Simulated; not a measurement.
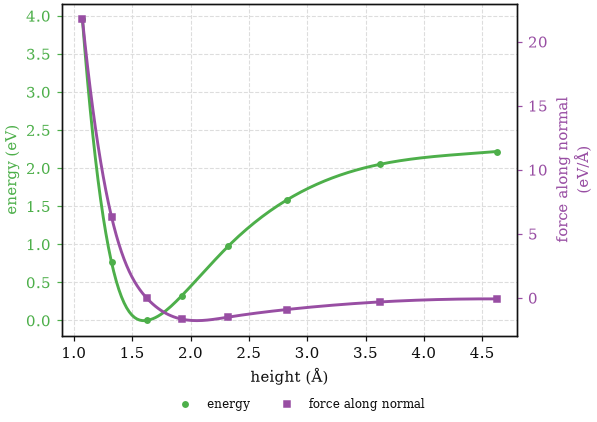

Figure. Energy and force along normal against height for H lifted off a slab of content Al₃Ru₃.

The energy is 3.962 eV at height 1.073 Å and 2.218 eV at 4.623 Å; the lowest computed point is at height 1.623 Å (0.000 eV), and no other minimum shows. The force along normal goes from 21.8 eV/Å at height 1.073 Å to −0.1 eV/Å at 4.623 Å, not monotonically, with a low of −1.7 eV/Å at 1.923 Å, and changes sign near 1.6 Å.

Computed with an electronic-structure code: energy and normal force of an adatom against its height over the highest atom of the given rigid slab, above the lowest point of a coarse grid of places, energies count from that point, plane waves with PAW datasets, Γ-centred k mesh. Level: PBEsol, no spin polarisation.

- wave cutoff: 420 eV
- k mesh: 10×10×1
- occupations: Gaussian
- smearing width: 0.1 eV
- boundary: dipole corrected
- adsorbate: H

Structure:
```
CELL_PARAMETERS angstrom
2.97640 0.00000 0.00000
0.00000 2.97640 0.00000
0.00000 0.00000 26.44100
ATOMIC_POSITIONS crystal
Ru 0.50000 0.50000 0.32147
Al 0.00000 0.00000 0.37775
Ru 0.50000 0.50000 0.43404
Al 0.00000 0.00000 0.48957
Ru 0.50000 0.50000 0.54750
Al 0.00000 0.00000 0.59499
H 0.00000 0.00000 0.65636
```

Limits of the calculation: atoms far too close; without spin the lifted atom lies too high; xc potential rough in thin density.

Wall-clock times with 7 atoms in the input: PBEsol single point (7 runs), 49 to 87 s each; PBEsol relaxation, 4.5 min. They ran on one thread of Intel Xeon at 2.5 GHz (Skylake/Cascade Lake). The times give a sense of scale, and aren't a controlled comparison. The hosts were shared, so the times are rough. The program was a development build.
